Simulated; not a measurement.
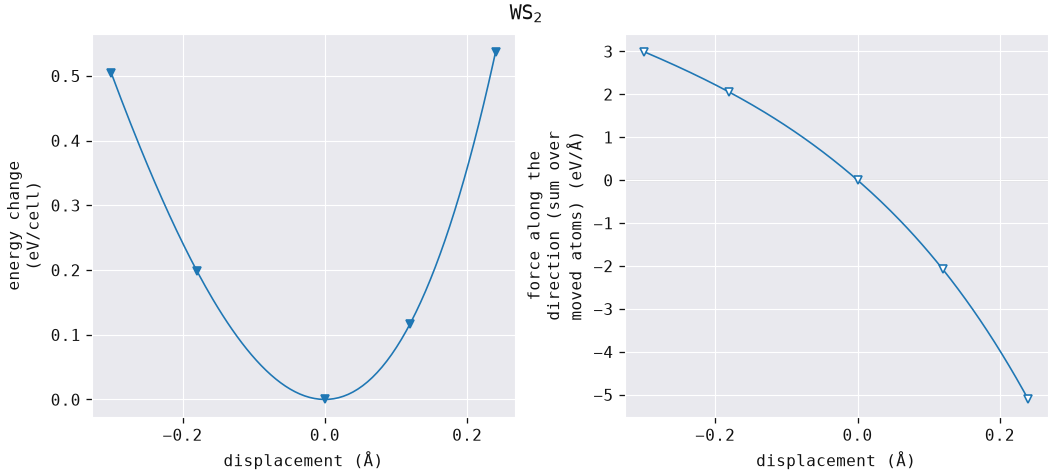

Plotted: energy change and force along the direction (sum over moved atoms) against displacement for WS₂, space group R3m (No. 160).

Starting cell:
```
CELL_PARAMETERS angstrom
3.15720 -5.46844 0.00000
6.31441 0.00000 0.00000
3.15720 -1.82281 6.03931
ATOMIC_POSITIONS crystal
W 0.50066 0.00066 0.99803
W 0.00066 0.00066 0.99803
W 0.50066 0.50066 0.99803
W 0.00066 0.50066 0.99803
S 0.74722 0.24722 0.25833
S 0.24722 0.24722 0.25833
S 0.74722 0.74722 0.25833
S 0.24722 0.74722 0.25833
S 0.92082 0.42082 0.73753
S 0.42082 0.42082 0.73753
S 0.92082 0.92082 0.73753
S 0.42082 0.92082 0.73753
```

How it was computed, with an electronic-structure code: one atom of a crystal moved along a line, all else fixed, by plane-wave density functional theory with PAW datasets, free energies less that of the undisturbed cell; scalar-relativistic. Level: PBE with D3(BJ), no spin polarisation.

| setting | value |
| --- | --- |
| wave cutoff | 420 eV |
| k mesh | 6×6×6 |
| occupations | Gaussian |
| smearing width | 0.05 eV |
| k shift | (0, 0, 0) (mesh steps) |
| start | relaxed |
| moved atom | 5 |
| direction | (−0.6558, −0.3786, −0.6531) (Cartesian unit vector) |

### Is the starting structure at a minimum along this coordinate?

Yes: the energy rises on both sides of the starting structure, which is therefore a minimum along this path.

### What does the force along the direction (sum over moved atoms) do across the range?

It falls from 2.99 eV/Å at displacement −0.30 Å to −5.11 eV/Å at 0.24 Å, and changes sign near 0.00 Å.

The computed values:

```tsv
displacement (Å)	energy change (eV/cell)	force along the direction (sum over moved atoms) (eV/Å)
-0.30	0.5039	2.99
-0.18	0.1990	2.05
0.00	0.0000	0.00
0.12	0.1173	-2.08
0.24	0.5372	-5.11
```

Cost: 5 of the runs behind this (PBE+D3(BJ) single point; inputs of 12 atoms) took 27 to 72 s of wall time each (median 58 s), on one thread of Arm Neoverse V2. Launch command: `dft run input.yaml --threads 1 --pin off --max-ram 2560MiB --backend cpu --events-out ev --progress --plain --runs-dir out`. The hosts were shared with other jobs. The program was a development build.
